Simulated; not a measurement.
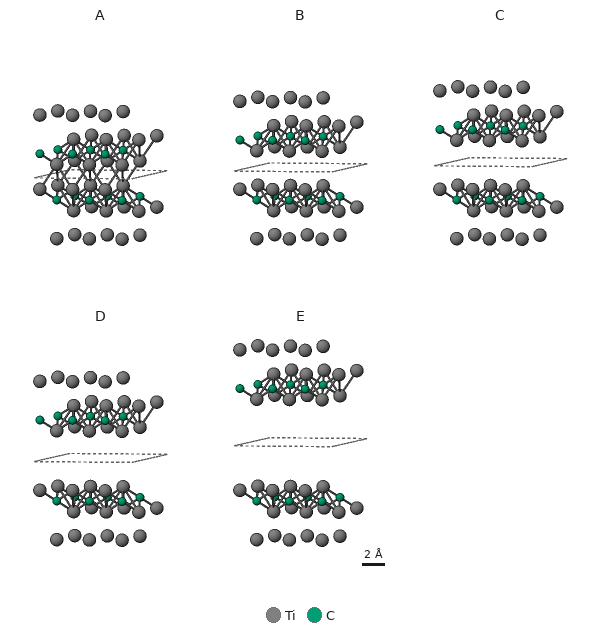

Frames of a one-coordinate scan of solid Ti2C (R-3m). Style: ball-and-stick. Shown: the layers on both sides of the dashed plane, from the side, nearly along that plane.

Computed with DFT r2SCAN, scalar-relativistic, plane waves, PAW. Set-up: plane-wave cutoff 500 eV; k-point mesh 17 × 17 × 4; occupations gaussian; smearing width 0.15 eV; no spin polarisation. Energies (free energies at the smearing named) are counted from the relaxed crystal.

Question: Which coordinate changes from frame to frame?

Answer: The crystal is pulled apart rigidly along the normal of the (0 0 1) plane of the conventional cell, at a cut between a plane of Ti below and one of Ti above, 2.55 Å apart. In the frames the opening is −0.30 Å (A), 1.00 Å (B), 2.00 Å (C), 3.00 Å (D), 6.00 Å (E). One cut stands in each cell, which starts 14.5 Å high; nothing is relaxed, and the dashed outline marks the cut. Their energies are 0.292 J/m², 1.449 J/m², 3.084 J/m², 3.798 J/m², 3.968 J/m².

Limits of the set-up: without a dispersion correction the spacing of layers or molecules that only dispersion holds together is unreliable.

Run times: 8 of the runs behind this (r2SCAN single point; inputs of 9 atoms) needed 82 s to 2 min of wall time each (median 95 s), on 2 threads of Intel Xeon at 2.5 GHz (Skylake/Cascade Lake). Launch command: `dft run input.yaml --threads 2 --pin off --max-ram 5120MiB --backend cpu --events-out ev --progress --plain --runs-dir out`. The hosts were shared, and the program was a development build.
